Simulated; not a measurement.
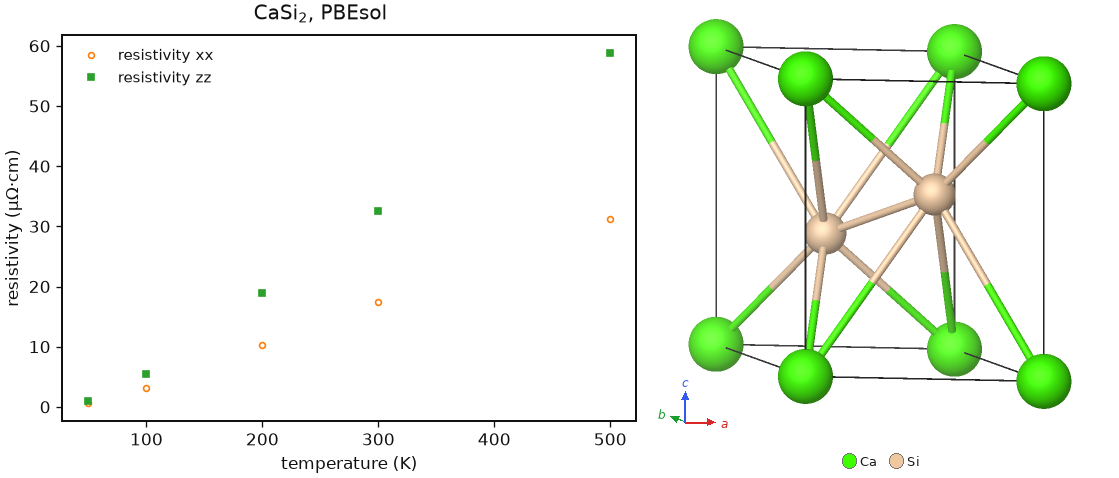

The figure shows the resistivity xx and resistivity zz against temperature for CaSi₂, space group P-3m1 (No. 164). The conventional cell is drawn beside the plot.

Structure:
```cif
data_structure
_symmetry_space_group_name_H-M 'P 1'
_symmetry_Int_Tables_number 1
_cell_length_a 3.8679
_cell_length_b 3.8679
_cell_length_c 4.8293
_cell_angle_alpha 90.000
_cell_angle_beta 90.000
_cell_angle_gamma 120.000
_cell_volume 62.57
loop_
_atom_site_label
_atom_site_type_symbol
_atom_site_fract_x
_atom_site_fract_y
_atom_site_fract_z
_atom_site_occupancy
Ca1 Ca 0.00000 0.00000 0.00000 1
Si1 Si 0.33333 0.66667 0.41376 1
Si2 Si 0.66667 0.33333 0.58624 1
```

Computed with an electronic-structure code: plane-wave density functional theory, PAW datasets, Methfessel-Paxton smearing 0.2 eV: resistivity and Hall coefficient from the Boltzmann equation with scattering by harmonic phonons alone, displaced supercell. Level: PBEsol, no spin polarisation.

PAW set soft_2; wave cutoff 420 eV; k mesh 10×10×8; supercell (2, 2, 2); fine mesh 20×20×16.

Read off the course of the resistivity xx.

It rises from 0.6 μΩ·cm at temperature 50 K to 31.1 μΩ·cm at 500 K.

How does the resistivity zz vary with temperature?

It rises from 0.9 μΩ·cm at temperature 50 K to 58.9 μΩ·cm at 500 K.

What does the calculation give for the transport lambda xx?

0.229.

What does the calculation give for the transport lambda zz?

0.225.

Limits of the calculation: not converged in the fine mesh; small supercell, couplings not converged in it.

The PBEsol phonon run behind this took 4.4 min on 8 threads of Arm Neoverse N1, with a peak memory of 3 GiB. Launch command: `dft run input.yaml --threads 8 --pin off --max-ram 15360MiB --backend cpu --events-out ev --progress --plain --runs-dir out`. The host was shared, so the time is rough. The program was a development build.
